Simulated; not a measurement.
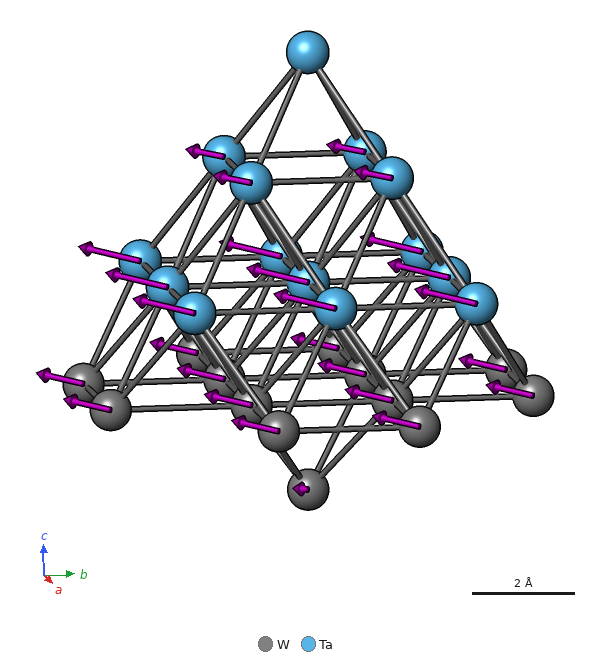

This is a relaxation of an interface cell of composition TaW. The starting structure is drawn; purple arrows show the displacements (the part carried along by the change of the cell is left out), magnified 5 times.

Style: ball-and-stick. Shown: the atoms within 5.0 Å of the atom that moves most (axes of the cell of the calculation, reduced to other axes), slightly off an axis. Lengths and directions refer to the drawn axes.

Case: coherent stack.

All numbers below come from DFT PBEsol, scalar-relativistic, plane waves, PAW.

The input:
```yaml
crystal:
  lattice:
    - [2.8270069245, 0.0, 0.0]
    - [0.0, 2.8270069245, 0.0]
    - [14.0889601735, 14.0889601735, 21.5234155957]
  atoms:
    - { symbol: W, position: [0.3842260417, 0.3842260417, 0.0232305137] }
    - { symbol: W, position: [0.4213627367, 0.4213627367, 0.1161059106] }
    - { symbol: W, position: [0.4584994316, 0.4584994316, 0.2089813075] }
    - { symbol: W, position: [0.4956361266, 0.4956361266, 0.3018567045] }
    - { symbol: W, position: [0.5327728215, 0.5327728215, 0.3947321014] }
    - { symbol: Ta, position: [0.5327728215, 0.5327728215, 0.4947321014] }
    - { symbol: Ta, position: [0.4956361266, 0.4956361266, 0.6018567045] }
    - { symbol: Ta, position: [0.4584994316, 0.4584994316, 0.7089813075] }
    - { symbol: Ta, position: [0.4213627367, 0.4213627367, 0.8161059106] }
    - { symbol: Ta, position: [0.3842260417, 0.3842260417, 0.9232305137] }
basis:
  ecutwfc: 420
kpoints:
  mp_grid: { grid: [12, 12, 2] }
hamiltonian:
  xc: pbesol
scf:
  occupations: { method: gaussian, width: 0.1 }
output:
  forces: true
  stress: true
  eigenvalues: true
  populations: true
  write_density: true
  write_potential: true
  elf: true
  volumetric_format: npy
relax:
  adjacent_minimum: "off"
  f_tol: 0.02
  max_steps: 70
  cell: { fix: [a, b, gamma], stress_tol: 0.15 }
```

Launched with:
```bash
dft run input.yaml --threads 2 --pin off --max-ram 5120MiB --backend cpu --events-out ev --progress --plain --runs-dir out
```

Question: What happened in the run?

Answer: The largest moves relative to the cell, 0.30 Å, are those of Ta6 and Ta10. Ta6 goes along [−1 −1 0]. By element the largest moves are Ta 0.30 Å, W 0.23 Å. The drawn cell changes as follows: a = b unchanged at 2.827 Å, c 21.524 → 21.654 Å (+0.6 %), α 90.1° → 93.0°, β 90.1° → 93.0°; the volume changes by +0.3 %. Among the contacts that change: W4–W5 2.827 → 3.060 Å, W4–W5 (another image) 2.827 → 2.645 Å, W5–Ta6 2.942 → 3.108 Å, W5–Ta6 (another image) 2.933 → 2.795 Å. After 8 accepted moves (12 points after the start) the energy has fallen by 0.196 eV per cell of the calculation. The largest force component goes from 0.55 to 0.004 eV/Å. Pressure: −2.46 GPa at the start and −2.41 GPa at the end. The line search rejected the trial steps at points 1, 6 of the run, counted from 0. At 2 points the geometry stayed and the basis and grid were re-selected for the new cell (energy shift of 0.9 meV per cell of the calculation at most each time).

Run time: the PBEsol cell relaxation behind this (10 atoms in its input) took 3 min (wall time) on 2 threads of AMD EPYC 9R45 (Zen 5), with a peak memory of 1.2 GiB. The host was shared with other jobs. The program was a development build.
